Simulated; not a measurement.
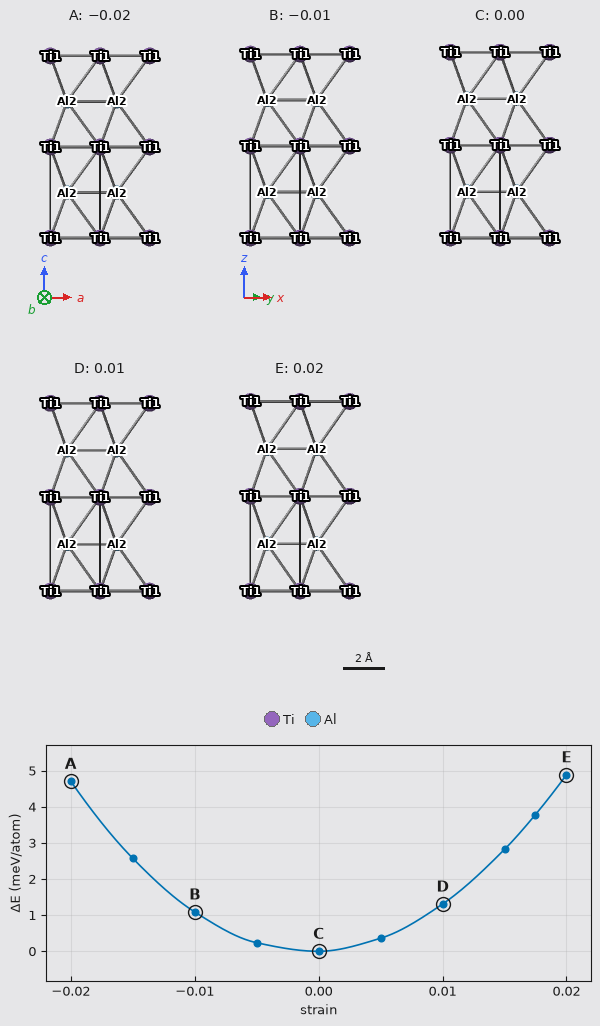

Crystalline TiAl (P-6m2): the cell is strained along z alone, with the atoms kept at their fractional coordinates. x, y and z are the Cartesian axes of the input. The lettered frames are marked on the plot. A ball-and-stick model of the cell of the calculation, repeated 2 × 2 × 2 with one cell outlined, seen along the b axis.

Computed with DFT PBEsol, scalar-relativistic, plane waves, PAW. (plane-wave cutoff 420 eV; k-point mesh 24 × 24 × 14; occupations gaussian; smearing width 0.15 eV; no spin polarisation). Energies (free energies at the smearing named) are counted from the relaxed crystal.

What does the scan show?

Answer. The lowest computed point lies at the strain 0.00 (0.00 meV/atom). At the ends of the scan the energy is 4.71 meV/atom (−0.02) and 4.89 meV/atom (0.02). The curvature at zero strain, (1/V) d²E/dε², is about 240 GPa; it is C₃₃ with clamped ions. The distortion keeps the space group P-6m2. At the strain −0.02 the cell of the drawing goes c 4.620 → 4.528 Å.

Cost: 9 of the runs behind this (PBEsol single point; inputs of 2 atoms) took 13 to 19 s of wall time each (median 13 s), on one thread of Arm Neoverse V2. Launch command: `dft run input.yaml --threads 1 --pin off --max-ram 2560MiB --backend cpu --events-out ev --progress --plain --runs-dir out`. The hosts were shared, and the program was a development build.
